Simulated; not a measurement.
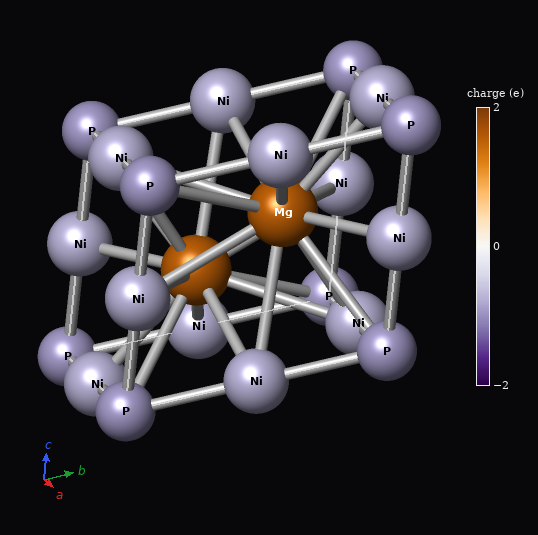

Drawn in the ball-and-stick manner and seen slightly off an axis. The frame is the simulation cell; atoms at its boundary are shown with their periodic copies. The atoms of this Mg₂Ni₃P cell are coloured by their Bader charge.

All computed values are from DFT PBE, scalar-relativistic, plane waves, PAW. Settings: cutoff 420 eV, 9×9×9 k-points, Gaussian smearing of 0.1 eV, no spin polarisation (a spin-restricted run, not always the ground state).

Q: What do the colours say about charge transfer?

A: Most positive: Mg; most negative: P. Charges: about Mg +1.5 e; Ni -0.7 e; P -0.9 e.

It derives from a structure listed in the Materials Project. Earlier steps of the study may have refined or changed the cell and positions. A calculation with the program used it as input.

Timing: the PBE single point behind this (6 atoms in its input) took 2.4 min of wall time on one thread of Arm Neoverse V1. The host was shared, and the program was a development build.
